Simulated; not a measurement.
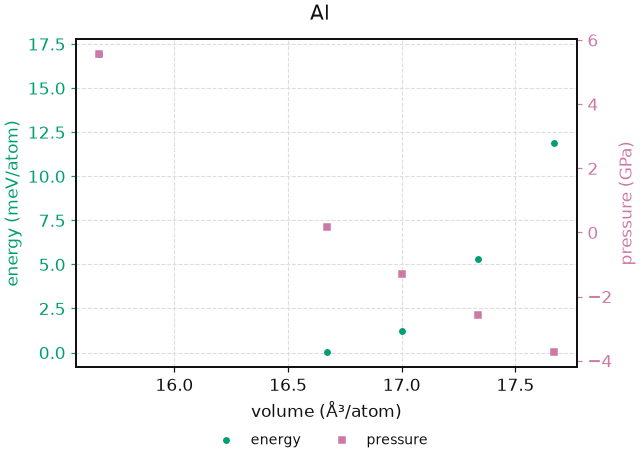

Plotted: energy and pressure against volume for Al, space group P6_3/mmc (No. 194).

The given structure:
```cif
data_structure
_symmetry_space_group_name_H-M 'P 1'
_symmetry_Int_Tables_number 1
_cell_length_a 2.8125
_cell_length_b 2.8125
_cell_length_c 4.8669
_cell_angle_alpha 90.000
_cell_angle_beta 90.000
_cell_angle_gamma 120.000
_cell_volume 33.34
loop_
_atom_site_label
_atom_site_type_symbol
_atom_site_fract_x
_atom_site_fract_y
_atom_site_fract_z
_atom_site_occupancy
Al1 Al 0.33333 0.66667 0.25000 1
Al2 Al 0.66667 0.33333 0.75000 1
```

Computed with an electronic-structure code: all-electron LAPW DFT, no spin polarisation; energies at scaled volumes of the given cell, shape and fractions fixed, counted from the fit's minimum, third-order Birch-Murnaghan fit. Level: PBE.

```csv
setting,value
k mesh,11×11×6
occupations,Fermi–Dirac
smearing width,0.05 eV
potentials,"all electron LAPW, scalar relativistic"
program settings,basis error eV/atom 0.0005
```

The points at volume 16.00 Å³/atom and 16.34 Å³/atom are left out of the plot. What values does the calculation give there?

```tsv
volume (Å³/atom)	energy (meV/atom)	pressure (GPa)
16.00	7.49	3.56
16.34	1.98	1.77
```

Caveats: the atomic fractions, and in a volume scan the shape, are frozen while scaling, which makes layered, chain and framework solids too stiff.

A run of the PBE equation of state behind this (2 atoms in its input) took 12 s on one thread of AMD EPYC 9R45 (Zen 5). The host was shared with other jobs. The program was a development build.
